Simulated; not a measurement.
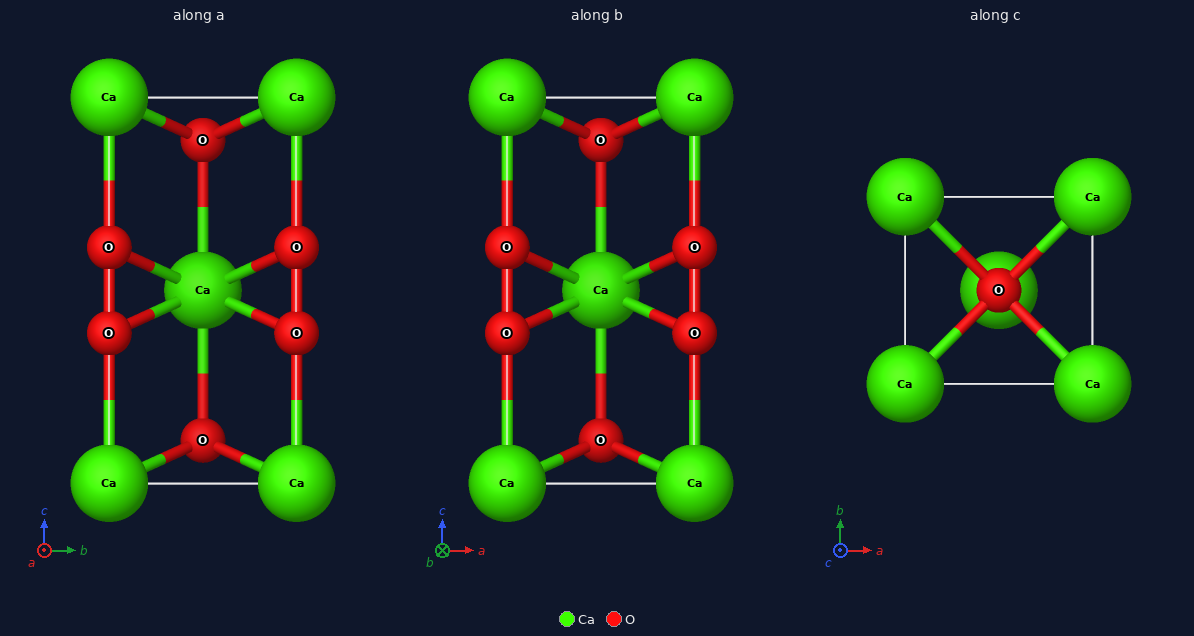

Crystal structure, ball-and-stick style, seen along the a axis, along the b axis and along the c axis. The conventional unit cell is outlined; an atom on or near a face, edge or corner is repeated at each equivalent position.

The cell measures a = 3.268 Å, b = 3.268 Å, c = 6.734 Å, α = 90.00°, β = 90.00°, γ = 90.00°.

The composition is CaO2.

Question: State the lattice type.

Answer: Body-centred tetragonal.

Question: Determine the space group.

Answer: I4/mmm (No. 139), with Ca on 2a and O on 4e.

It goes back to a structure listed in the Materials Project. Earlier steps of the study may have refined or changed the cell and positions. It was the input of a calculation with the program.

The r2SCAN single point behind this (3 atoms in its input) took 3.8 s of wall time on 2 threads of Arm Neoverse V2, with a peak memory of 0.45 GiB. The host was shared with other jobs. The program was a development build.
